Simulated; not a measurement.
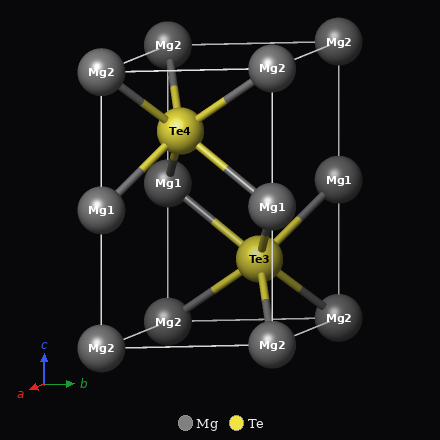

The system is MgTe (P6_3/mmc, No. 194; 4 atoms in the cell); the picture shows the reference structure. 
- The cell is strained homogeneously, by one strain along x and y and another along z, with fractional coordinates fixed (x along [1 0 0], z along [0 0 1] of the conventional cell).
- First axis: strain along x and y. Second axis: strain along z.
- Grid: 5 × 5 points.
- All energies are given in meV/atom relative to the lowest grid point.
- The reference cell is the one listed in the database, not relaxed at this level.
- Level of theory: DFT PBE, scalar-relativistic, plane waves, PAW. Settings: cutoff 420 eV, k-mesh 9×9×4 in the order of the run's cell vectors, gaussian smearing 0.05 eV, no spin polarisation.

Its coordinates:

```
CELL_PARAMETERS angstrom
4.21429 0.00000 0.00000
-2.10715 3.64969 0.00000
0.00000 0.00000 6.86211
ATOMIC_POSITIONS crystal
Mg 0.00000 0.00000 0.50000
Mg 0.00000 0.00000 0.00000
Te 0.33333 0.66667 0.25000
Te 0.66667 0.33333 0.75000
```

Range: strain along x and y from −3.0 to 3.0 %; strain along z from −3.0 to 3.0 %.

Question: What landscape does the calculation give?

Answer: The lowest grid point is at strain along x and y = 0.0 %, strain along z = 0.0 %. The bottom of the well lies between grid points, at about strain along x and y = 0.4 %, strain along z = 0.3 %, about 0.53 meV/atom lower on the interpolated surface. No other kind of well shows on this grid. The highest grid point, strain along x and y = −3.0 %, strain along z = −3.0 %, lies 43.3 meV/atom above the lowest. Round the minimum the valley is somewhat tilted: raising strain along x and y shifts the best value of strain along z downwards (coupling k₁₂/√(k₁₁k₂₂) about 0.4). The gap on the k-mesh is 0.8 eV at the lowest point and runs from 0.6 to 0.9 eV over the map.

| strain along z ↓, strain along x and y → | −3.0 | −1.5 | 0.0 | 1.5 | 3.0 |
| --- | --- | --- | --- | --- | --- |
| 3.0 | 20.0 | 7.6 | 4.2 | 9.1 | 21.2 |
| 1.5 | 20.2 | 5.7 | 0.5 | 3.7 | 14.4 |
| 0.0 | 23.9 | 7.2 | 0.0 | 1.4 | 10.5 |
| −1.5 | 31.6 | 12.4 | 3.0 | 2.4 | 9.7 |
| −3.0 | 43.3 | 21.5 | 9.7 | 6.9 | 12.2 |

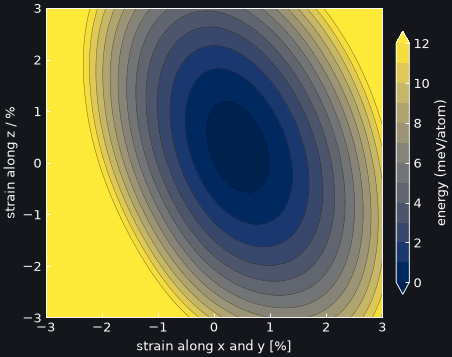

In the figure: filled contours, one colour for all values above the top of the scale. Between grid points the surface is interpolated.
